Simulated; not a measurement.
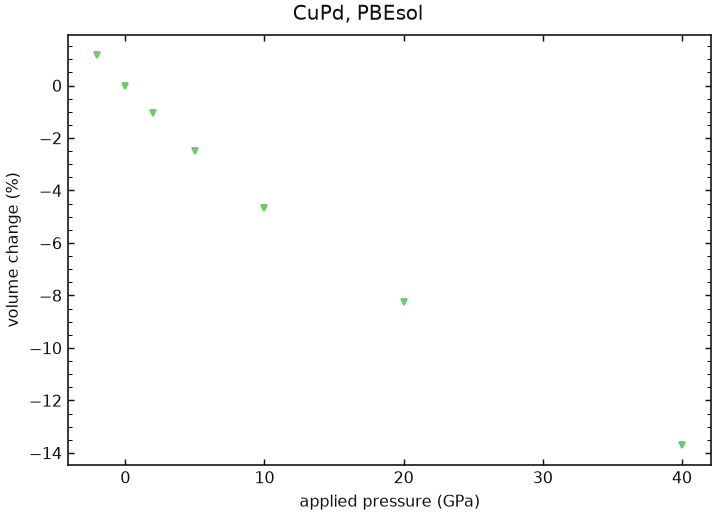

Plotted: volume change against applied pressure for CuPd, space group Pm-3m (No. 221).

Starting cell:
```xyz
2
Lattice="2.9615 0.0000 0.0000 0.0000 2.9615 0.0000 0.0000 0.0000 2.9615" Properties=species:S:1:pos:R:3 pbc="T T T"
Cu    0.0000    0.0000    0.0000
Pd    1.4808    1.4808    1.4808
```

Calculation: volume, enthalpy and cell of a crystal along a series of hydrostatic pressures at zero temperature, keeping its symmetry; changes are against the given cell; the k mesh follows the cell and the gap; plane waves with PAW datasets, Γ-centred k mesh; energies extrapolated to zero smearing. Level: PBEsol, no spin polarisation.

wave cutoff 420 eV; occupations Gaussian; k mesh at zero pressure 14×14×14; smearing width at zero pressure 0.1 eV.

From this curve and the settings, what does the calculation give for the change of a and enthalpy change at the same points?

The change of a falls from 0.39 % at applied pressure −2 GPa to −4.79 % at 40 GPa. The enthalpy change rises from −0.16 eV/atom at applied pressure −2 GPa to 2.99 eV/atom at 40 GPa.

```tsv
applied pressure (GPa)	change of a (%)	enthalpy change (eV/atom)
-2	0.39	-0.16
0	0.00	0.00
2	-0.35	0.16
5	-0.84	0.40
10	-1.58	0.79
20	-2.83	1.55
40	-4.79	2.99
```

Time and hardware: 7 timed runs behind this (inputs of 2 atoms) took 8.8 to 14 s of wall time each (median 9.4 s), on one thread of Arm Neoverse V1 or Arm Neoverse V2. Of these: PBEsol cell relaxation, 14 s. Launch command of the longest: `dft run input.yaml --threads 1 --pin off --max-ram 3072MiB --backend cpu --events-out ev --progress --plain --runs-dir out`. The hosts were shared with other jobs. The program was a development build.
